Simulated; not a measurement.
# Single-point calculation of ZrSe₂

ZrSe₂ (slab, 3 atoms in the cell), computed with DFT PBE+D3(BJ), scalar-relativistic, plane waves, PAW, PAW set soft_1, no spin polarisation.

The structure derives from an entry of the Crystallography Open Database.

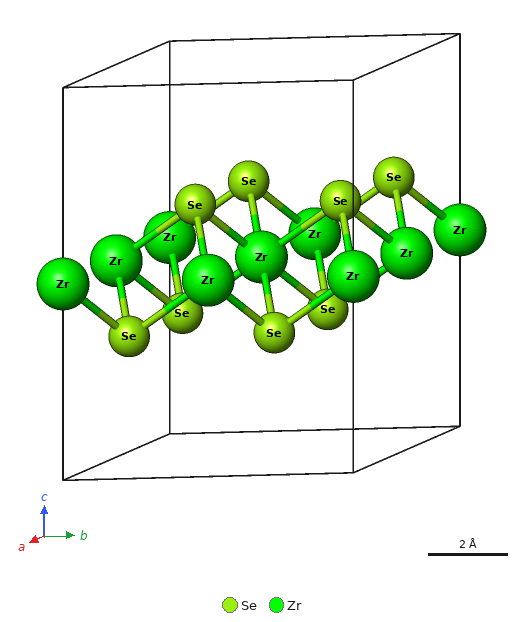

The structure (ball-and-stick view of the 2 × 2 repeat of the cell, with the vacuum cut short, seen slightly off an axis). An atom can appear more than once, as a periodic image. Near neighbours in the periodic cell (some may lie outside the picture): Se has 3 Zr at 2.69 Å; Zr has 6 Se at 2.69 Å.

### The input
```yaml
crystal:
  lattice:
    - [3.7546299531, 0.0, 0.0]
    - [-1.8773149765, 3.2516049212, 0.0]
    - [0.0, 0.0, 19.8376081482]
  atoms:
    - { symbol: Se, position: [0.6666666667, 0.3333333333, 0.201637212] }
    - { symbol: Zr, position: [0.0, 0.0, 0.2819797645] }
    - { symbol: Se, position: [0.3333333333, 0.6666666667, 0.362322317] }
basis:
  ecutwfc: 420
kpoints:
  mp_grid: { grid: [9, 9, 1] }
hamiltonian:
  xc: pbe
  pseudopotentials: { kind: paw, paw: { folder: soft_1 } }
  dispersion: d3bj
scf:
  occupations: { method: gaussian, width: 0.05 }
output:
  forces: true
  eigenvalues: true
efield:
  axis: 3
  dipole_correction: true
  ramp_width: 0.04
```

Machine: 1 thread of Arm Neoverse V2, 24 GiB of memory available, shared host.

Launched with:
```bash
dft run input.yaml --threads 1 --pin off --max-ram 3072MiB --backend cpu --events-out ev --progress --plain --runs-dir out
```

### The program's output
```
Engine: dft, aarch64-unknown-linux-gnu
Pseudopotentials: kind: paw
Pseudopotential: Se, paw, valence charge 16, recommended cutoff 420 eV (normal), [file]
Pseudopotential: Zr, paw, valence charge 12, recommended cutoff 420 eV (normal), [file]
Functional definition: PBE
  parameter kappa = 0.804
  parameter beta = 0.06672455060314922
  exchange = pbe_x(kappa = kappa, mu = beta*pi^2/3)
  correlation = pbe_c(beta = beta)
Crystal: 3 atoms, lattice volume = 242.189 Å³
Basis set: ecut = 420 eV, 4711 PW (Γ), exchange–correlation on 54×54×270 points (8 copies of the dense FFT grid, shifted against one another)
Bands: 27, of which v1, the nominal top of the filled ones, is band 22 counted from 1 (21 counted from 0)
Symmetry: 6 space group operations
k-points: 12 of 81 (time reversal used)
Non-local potential: Se, projectors of the file, l = 0: 2, l = 1: 2, l = 2: 3, l = 3: 1
Non-local potential: Zr, projectors of the file, l = 0: 3, l = 1: 2, l = 2: 2, l = 3: 1
PAW form: soft (Blöchl's): semilocal exchange-correlation on the pseudo side does not see the compensation charge
PAW one-centre angular grid: Se, 590 points (default); XC on 64 Gauss nodes
PAW one-centre angular grid: Zr, 590 points (default); XC on 64 Gauss nodes
Initial density: superposition of atomic densities (neutral atoms: chi_scale 0, normalization atom)
Initial wavefunctions: pseudopotential atomic-orbital guess
Functional: x = pbe(κ = 0.804, μ = 0.2195149727645171), c = pbe(β = 0.06672455060314922)
SCF iter   1: F=—  HF=-15127.390160 eV  |F-HF|=—  |Δ(HF+E_count)|=         —  Δρ=2.13e-2  dr2=1.69e0  ethr=3.10e-3  p=-0.000 e·Å  D=-1.92e-6 V/Å  ΔV_dip=0.00 eV  dr2_dipole=4.04e-9  V_vac-E_F(+/−)=6.54/6.54 eV  ⟨swp⟩=8.0  Hψ=1539  notcnv=0
efield: sawtooth ramp at fractional position 0.7620 (placed from the atoms, in the widest stretch of the axis that holds none; the zero of the levels goes with the place), width 0.0400; the density the first Hamiltonian is built on has a dipole p = -0.000 e·Å; the dipole correction subtracts the counter field D = -1.92e-6 V/Å, which shifts the + side's vacuum level by +0.00 eV against the − side's; the planar-averaged density in the ramp window peaks in size at 5.1e-6 e/Å³
preconditioner: auto → Resta (q_TF=auto, 2.053 Å⁻¹)  ε∞=2.3  [insulator: Δε(μ)=0.986 eV  Ē_g=8.376 eV  σ=0.050 eV  W_gap=1.00  n_scr=42 (ndim 8)  ℏωp=9.5 eV  f_vac=0.658  D(μ)=0.00/eV (n_scr^D=0)  ε∞_Penn≈2.3  vacuum switching on, ρ_ref=5.1e-3 e/Å³]
SCF iter   2: F=—  HF=-15126.963072 eV  |F-HF|=—  |Δ(HF+E_count)|=   4.27e-1  Δρ=9.04e-3  dr2=3.30e-1  ethr=3.10e-3  p=0.000 e·Å  D=1.30e-5 V/Å  ΔV_dip=-0.00 eV  dr2_dipole=1.64e-8  V_vac-E_F(+/−)=6.08/6.08 eV  ⟨swp⟩=3.0  Hψ=578  notcnv=0  defer=12
SCF iter   3: F=—  HF=-15126.924751 eV  |F-HF|=—  |Δ(HF+E_count)|=   3.83e-2  Δρ=5.39e-3  dr2=9.74e-2  ethr=7.51e-4  p=-0.000 e·Å  D=-2.18e-5 V/Å  ΔV_dip=0.00 eV  dr2_dipole=3.43e-8  V_vac-E_F(+/−)=5.54/5.54 eV  ⟨swp⟩=2.8  Hψ=452  notcnv=0  defer=12
SCF iter   4: F=—  HF=-15126.914445 eV  |F-HF|=—  |Δ(HF+E_count)|=   1.03e-2  Δρ=1.80e-3  dr2=6.65e-3  ethr=2.21e-4  p=0.000 e·Å  D=2.72e-5 V/Å  ΔV_dip=-0.00 eV  dr2_dipole=6.87e-8  V_vac-E_F(+/−)=5.44/5.44 eV  ⟨swp⟩=2.9  Hψ=467  notcnv=0  defer=12
SCF iter   5: F=—  HF=-15126.915472 eV  |F-HF|=—  |Δ(HF+E_count)|=   1.03e-3  Δρ=2.84e-4  dr2=2.69e-4  ethr=1.51e-5  p=-0.000 e·Å  D=-1.10e-4 V/Å  ΔV_dip=0.00 eV  dr2_dipole=9.31e-7  V_vac-E_F(+/−)=5.34/5.34 eV  ⟨swp⟩=2.0  Hψ=417  notcnv=0  defer=12
SCF iter   6: F=—  HF=-15126.915504 eV  |F-HF|=—  |Δ(HF+E_count)|=   3.14e-5  Δρ=1.04e-4  dr2=3.52e-5  ethr=6.12e-7  p=0.000 e·Å  D=2.40e-4 V/Å  ΔV_dip=-0.00 eV  dr2_dipole=4.69e-6  V_vac-E_F(+/−)=5.33/5.33 eV  ⟨swp⟩=2.0  Hψ=576  notcnv=0  defer=12
SCF iter   7: F=—  HF=-15126.915575 eV  |F-HF|=—  |Δ(HF+E_count)|=   7.17e-5  Δρ=8.21e-5  dr2=1.60e-4  ethr=7.99e-8  p=-0.001 e·Å  D=-7.86e-4 V/Å  ΔV_dip=0.02 eV  dr2_dipole=4.70e-5  V_vac-E_F(+/−)=5.33/5.32 eV  ⟨swp⟩=2.5  Hψ=467  notcnv=0  defer=12
SCF iter   8: F=—  HF=-15126.915555 eV  |F-HF|=—  |Δ(HF+E_count)|=   2.00e-5  Δρ=1.28e-5  dr2=7.58e-7  ethr=7.99e-8  p=-0.000 e·Å  D=-1.45e-5 V/Å  ΔV_dip=0.00 eV  dr2_dipole=1.28e-8  V_vac-E_F(+/−)=5.32/5.32 eV  ⟨swp⟩=2.0  Hψ=375  notcnv=0  defer=12
SCF iter   9: F=-15126.915555 eV  HF=-15126.915555 eV  |F-HF|=1.26e-8  |Δ(HF+E_count)|=   3.26e-8  Δρ=3.00e-6  dr2=2.32e-8  ethr=2.27e-10  p=-0.000 e·Å  D=-2.97e-6 V/Å  ΔV_dip=0.00 eV  dr2_dipole=2.08e-11  V_vac-E_F(+/−)=5.32/5.32 eV  ⟨swp⟩=13.7  Hψ=1717  notcnv=0
SCF 1 converged in 9 iterations: F = -15126.915555 eV  dr2 = 2.32e-8
  greatest PAW one-centre occupation: 1.000 electrons in one spin orbital (limit 2), on the Se atom at site 0 (counted from 0), in its partial waves of l = 2
```

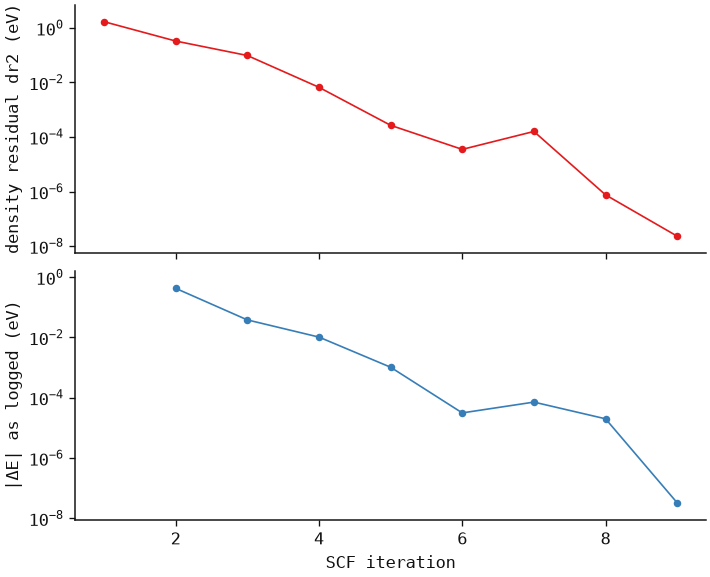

Convergence of the self-consistent field: density residual dr2 and size of the energy change against the SCF iteration. The residual comes down, with one marked jump up, by a factor of about 5, at step 7.

```
SCF converged after 9 iterations
Free energy (F): -15126.915555 eV
Harris-Foulkes:  -15126.915555 eV  (|F-HF|=1.26e-8)
Internal energy: -15126.915555 eV  (E = F + TS)
E sigma→0 (E₀):  -15126.915555 eV
Fermi energy:    -0.870259 eV
Dipole field:    D = 0.000003 V/Å  (p = 0.000003 e·Å, saw-weighted, corrected)
Work function:   Φ+ = 5.3219 eV   Φ− = 5.3219 eV
Levels:          The Fermi level and band energies are counted from a zero that moves with the ramp; work functions are not
--- Per-component energies (eV) ---
  E_band       = -1326.506180
  E_kinetic    = 537.227391
  E_local      = -32524.768072  (includes V_loc(G=0)·N_el)
  E_nonlocal   = -636.199367
  E_hartree    = 16065.740504
  E_xc         = -325.827586
  E_vxc        = -364.630909  (∫ρ·V_xc dr)
  E_paw        = -7223.300574  (= ΣΔE_a)
  E_vpaw       = -469.617609  (= ΣTr[D̂ρ^β])
  E_aug_tail   = -0.000782  (compensation charges beyond the density's cutoff)
  E_efield     = 0.000000  (sawtooth field / dipole correction)
  E_vefield    = 0.000000  (∫n·V_field dr)
  E_ewald      = 8981.032934
  E_disp       = -0.820003  (pairwise vdW)
  E_smearing   = -0.000000  (= −TS)
  E_closure    = 0.000000  (closes the sum)
  Σ components = -15126.915555   (vs F -15126.915555, Δ=0.00e0)
--- Forces (eV/Å), atoms counted from 1 ---
  atom   1  Se     0.00000000     0.00000000     0.00274411
  atom   2  Zr     0.00000000    -0.00000000     0.00000643
  atom   3  Se     0.00000000    -0.00000000    -0.00276145
  max |Σ_I F_I| component: 1.09e-5 eV/Å
--- Band table (eV; the first three rows and the last of 12) ---
  k-point 0: bands = ["-50.5147", "-47.9375", "-47.9375", "-47.9373", "-47.9373", "-47.9308", "-47.9308", "-47.9305", "-47.9305", "-47.9302", "-47.9301", "-28.5596", "-28.4439", "-28.4439", "-14.1095", "-13.2255", "-5.2331", "-3.5753", "-3.5753", "-2.3167", "-1.0673", "-1.0673", "0.0314", "0.0314", "0.5498", "3.4069", "3.4069"]
  k-point 1: bands = ["-50.5134", "-47.9375", "-47.9374", "-47.9373", "-47.9371", "-47.9308", "-47.9307", "-47.9306", "-47.9305", "-47.9302", "-47.9300", "-28.5539", "-28.4678", "-28.4491", "-13.9988", "-13.2188", "-5.0752", "-3.9284", "-3.5177", "-2.0128", "-2.0036", "-1.4750", "0.0765", "0.4781", "0.8292", "2.7718", "3.3282"]
  k-point 2: bands = ["-50.5100", "-47.9374", "-47.9374", "-47.9372", "-47.9363", "-47.9308", "-47.9306", "-47.9306", "-47.9304", "-47.9301", "-47.9299", "-28.5407", "-28.5264", "-28.4620", "-13.7090", "-13.1965", "-4.7049", "-4.3543", "-3.4220", "-3.3807", "-1.9635", "-1.8865", "-0.1982", "1.0507", "1.2640", "2.5124", "3.3023"]
  k-point 11: bands = ["-50.5018", "-47.9374", "-47.9373", "-47.9372", "-47.9342", "-47.9305", "-47.9305", "-47.9305", "-47.9303", "-47.9297", "-47.9297", "-28.5811", "-28.5811", "-28.5048", "-13.0239", "-13.0239", "-4.5977", "-4.5977", "-4.5702", "-3.2718", "-3.2718", "-3.1291", "0.8334", "1.3384", "1.3384", "3.3551", "3.3551"]
```

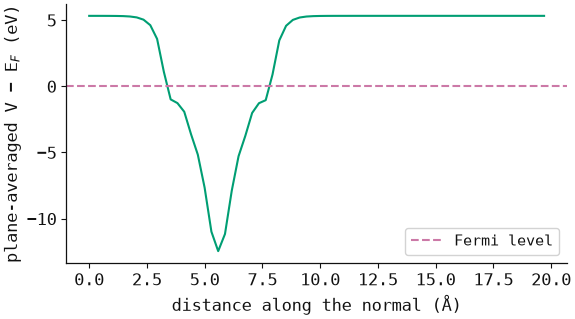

Plane average of the electrostatic potential energy of an electron across the cell, from the Fermi level. The vacuum level lies 5.32 eV above the Fermi level.

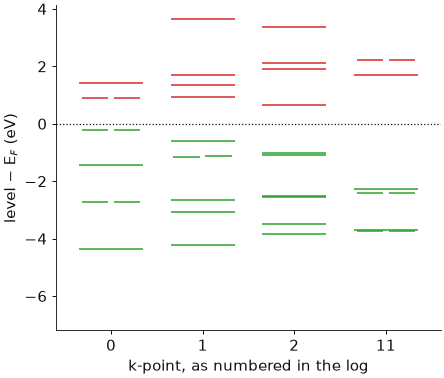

Kohn–Sham levels near the Fermi level (dotted) at the few k-points that the log prints; levels within 0.02 eV of each other stand side by side. Among these points the highest filled and lowest empty levels are 0.87 eV apart; the gap on the full mesh, 0.40 eV, has an edge at a point that isn't printed.

### Key numbers

```json
{"quantity": "outcome", "value": "converged"}
{"quantity": "electrons treated", "value": "44"}
{"quantity": "free energy", "value": "−15126.9156 eV"}
{"quantity": "work function, top face", "value": "5.32 eV"}
{"quantity": "work function, bottom face", "value": "5.32 eV"}
{"quantity": "Fermi energy", "value": "−0.870 eV"}
{"quantity": "gap on the k-point mesh", "value": "0.40 eV"}
{"quantity": "work function (upper face)", "value": "5.32 eV"}
{"quantity": "largest force (length of the vector)", "value": "0.003 eV/Å"}
{"quantity": "wall time", "value": "8.1 s"}
{"quantity": "peak memory", "value": "0.41 GiB"}
```
